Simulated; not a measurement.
A series of calculations on YSi2

### Relaxation

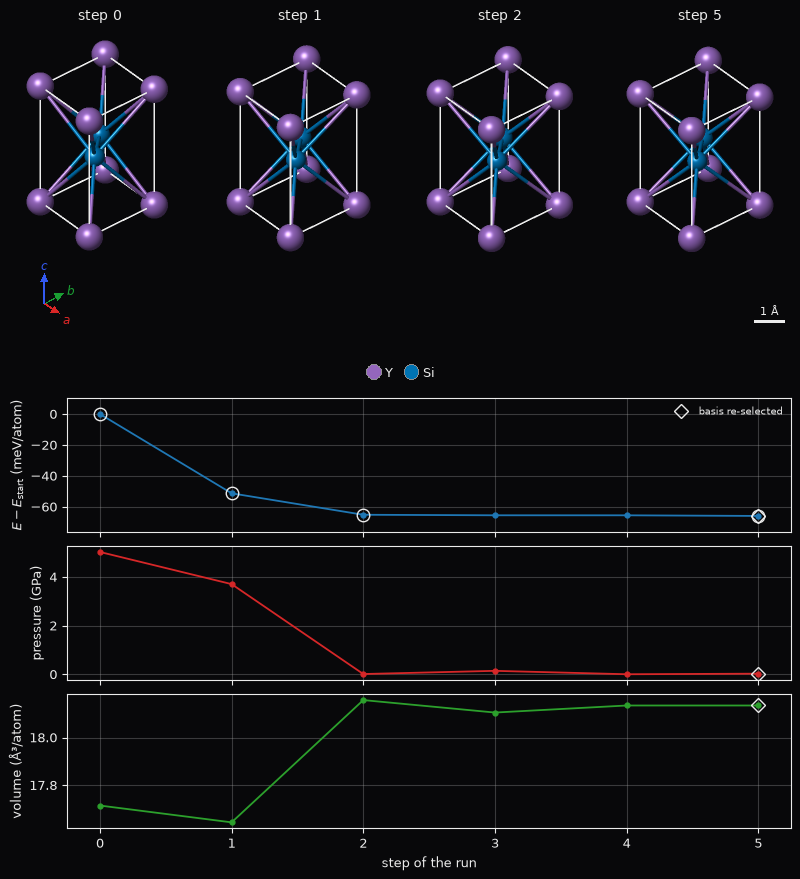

Frames of a relaxation of a crystal of YSi₂ (set up in P6/mmm), marked on the history of the run. The picture is a ball-and-stick view of the cell of the calculation, seen slightly off an axis.

All numbers below come from DFT LDA, scalar-relativistic, plane waves, PAW; settings changed.

Input file:
```yaml
crystal:
  lattice:
    - [3.85, 0.0, 0.0]
    - [-1.925, 3.3341978, 0.0]
    - [0.0, 0.0, 4.14]
  atoms:
    - { symbol: "Y", position: [0.0, 0.0, 0.0] }
    - { symbol: Si, position: [0.33333333, 0.66666667, 0.5] }
    - { symbol: Si, position: [0.66666667, 0.33333333, 0.5] }
basis:
  ecutwfc: 420
  precision: f64
kpoints:
  mp_grid: { grid: [12, 12, 10] }
hamiltonian:
  xc: lda
scf:
  occupations: { method: gaussian, width: 0.1 }
  eigensolver: { kind: davidson }
output:
  forces: true
  eigenvalues: true
  stress: true
relax:
  adjacent_minimum: "off"
  f_tol: 0.005
  max_steps: 80
  cell: { stress_tol: 0.05 }
```

Launched with:
```bash
dft run input.yaml --threads 4 --pin off --max-ram 8192MiB --backend cpu --events-out ev --progress --plain --runs-dir out
```

### Describe the path.

The atoms keep their places relative to the cell (all moves are under 0.005 Å). The volume changes by +2.4 %, with a = b 3.850 → 4.034 Å (+4.8 %), c 4.140 → 3.860 Å (−6.8 %). Some distances before and after: Si2–Si3 2.223 → 2.329 Å, Y1–Si2 3.037 → 3.025 Å. The space group stays P6/mmm (No. 191). After 4 accepted moves (5 points after the start) the energy has fallen by 65.9 meV per atom. All forces vanish by symmetry, so only the cell relaxes. The pressure goes from 5.03 to 0.03 GPa. The SCF was repeated once at an unchanged geometry on a basis and grid sized afresh for the cell, which shifted the energy by 0.4 meV per atom at most. Energy changes below include the shifts from bases selected anew. From step 0 to 1: volume −0.4 %, energy −51.3 meV per atom. From step 1 to 2: volume +2.9 %, energy −13.9 meV per atom. From step 2 to 5: volume −0.1 %, energy −0.8 meV per atom.

```tsv
step	E − E(0), meV/atom	pressure, GPa	volume, Å³/atom	note
0	0.00	5.03	17.715	
1	-51.28	3.71	17.644	
2	-65.17	0.01	18.157	
3	-65.50	0.14	18.105	
4	-65.51	0.00	18.134	
5	-65.92	0.03	18.134	same geometry, new basis
```

### Relaxation

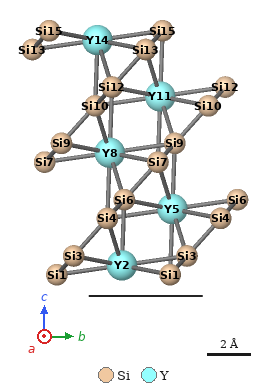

This is the input geometry for a relaxation of a slab of composition YSi$_{2}$ (cut from the P6/mmm phase). The picture is a ball-and-stick view of the 2 × 1 repeat of the cell, outlined in the plane, without the vacuum (origin shifted), seen along the a axis.

Case: (1 0 1) slab, atoms relaxed. The slab is the (1 0 1) face of YSi2.

Computed with DFT PBE, scalar-relativistic, plane waves, PAW.

The input:
```yaml
crystal:
  lattice:
    - [4.1017253335, 0.0, 0.0]
    - [-2.0508626668, 5.3180888764, 0.0]
    - [0.0, 0.0, 26.4555104079]
  atoms:
    - { symbol: Si, position: [0.4358968325, 0.8717936649, 0.2834948139] }
    - { symbol: "Y", position: [0.7230761989, 0.4461523979, 0.300149059] }
    - { symbol: Si, position: [0.0102555654, 0.0205111309, 0.3168033041] }
    - { symbol: Si, position: [0.1589730314, 0.3179460628, 0.3834202844] }
    - { symbol: "Y", position: [0.4461523979, 0.8923047958, 0.4000745295] }
    - { symbol: Si, position: [0.7333317644, 0.4666635287, 0.4167287746] }
    - { symbol: Si, position: [0.8820492303, 0.7640984607, 0.4833457549] }
    - { symbol: "Y", position: [0.1692285968, 0.3384571937, 0.5] }
    - { symbol: Si, position: [0.4564079633, 0.9128159266, 0.5166542451] }
    - { symbol: Si, position: [0.6051254293, 0.2102508586, 0.5832712254] }
    - { symbol: "Y", position: [0.8923047958, 0.7846095915, 0.5999254705] }
    - { symbol: Si, position: [0.1794841623, 0.3589683245, 0.6165797156] }
    - { symbol: Si, position: [0.3282016282, 0.6564032564, 0.6831966959] }
    - { symbol: "Y", position: [0.6153809947, 0.2307619894, 0.699850941] }
    - { symbol: Si, position: [0.9025603612, 0.8051207224, 0.7165051861] }
basis:
  ecutwfc: 420
kpoints:
  mp_grid: { grid: [9, 7, 1] }
hamiltonian:
  xc: pbe
scf:
  occupations: { method: gaussian, width: 0.1 }
output:
  forces: true
  eigenvalues: true
relax:
  adjacent_minimum: "off"
  f_tol: 0.02
  max_steps: 60
efield:
  axis: 3
  dipole_correction: true
  ramp_width: 0.04
```

Run as
```bash
dft run input.yaml --threads 4 --pin off --max-ram 8192MiB --backend cpu --events-out ev --progress --plain --runs-dir out
```

**Where does the relaxation end?**

The largest moves relative to the layer's centre, 0.35 Å, are those of Si3 and Si13. Si13 goes at 51° to the normal (+c side). By element the largest moves are Si 0.35 Å, Y 0.29 Å. The cell stays as it was. Near-neighbour distances that change, for instance: Si3–Y5 3.086 → 3.319 Å, Si10–Y14 3.086 → 2.872 Å, Si1–Y2 3.086 → 3.261 Å, Si1–Y5 3.086 → 3.183 Å. Bond angles that change, for instance: Y2–Si1–Y2 134.9° → 129.5°, Y2–Si1–Y5 83.3° → 77.9°, Y2–Si1–Si3 67.4° → 62.1°. After 5 geometry steps the energy has fallen by 0.403 eV per cell of the calculation. The largest force component goes from 0.99 to 0.0089 eV/Å.

After the run, drawn alike:

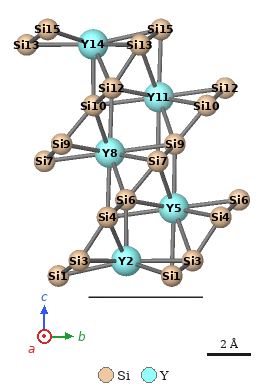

### A change

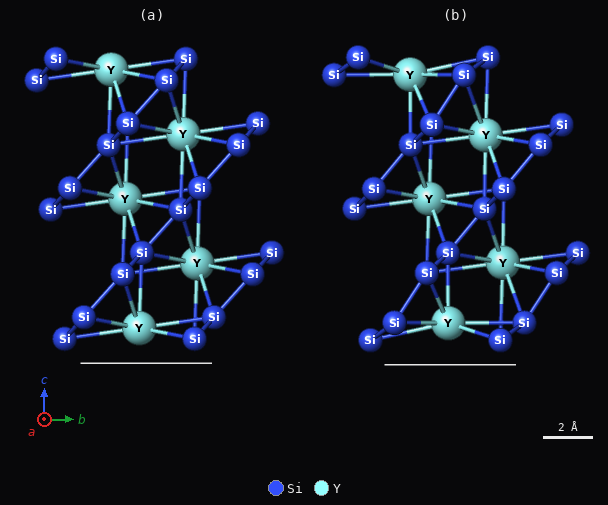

Left: a (1 0 1) slab of YSi2 as cut from the relaxed bulk. Right: the same structure after one change, at the same scale. Style: ball-and-stick. Shown: the 2 × 1 repeat of the cell, outlined in the plane, without the vacuum, along the a axis.

All numbers below come from an electronic-structure code, DFT PBE, scalar-relativistic, plane waves, PAW. (plane-wave cutoff 420 eV; occupations gaussian; smearing width 0.1 eV; no spin polarisation) The k-mesh is chosen for each cell (9×7×13, 9×7×1).

The atoms of the slab are relaxed at the bulk's in-plane cell.

And its effect?

The surface energy (mean of the two faces) falls from 0.73 to 0.58 J/m². The top spacing, between the Si and Y planes, goes from 0.44 to 0.70 Å (+59.1 %), the bottom one (Si to Y) from 0.44 to 0.70 Å (+59.1 %). The cell doesn't change. The largest moves relative to the layer's centre, 0.35 Å, are those of Si atoms. By element the largest moves are Si 0.35 Å, Y 0.29 Å. Some distances before and after: Si–Y 3.086 → 2.872 to 3.323 Å, Si–Si 2.368 → 2.343 to 2.421 Å.

Run times: 4 of the runs behind this (inputs of 3 to 15 atoms) needed 5.2 s to 4.3 min of wall time each, on 4 threads of Arm Neoverse V1 or Intel Xeon Platinum 8488C (Sapphire Rapids). Among them: PBE single point (2 runs, 3 to 15 atoms), 5.2 to 56 s each; PBE relaxation (15 atoms), 4.3 min. Each time covers all that its run computed. The hosts were shared, so the times are rough. The program was a development build.
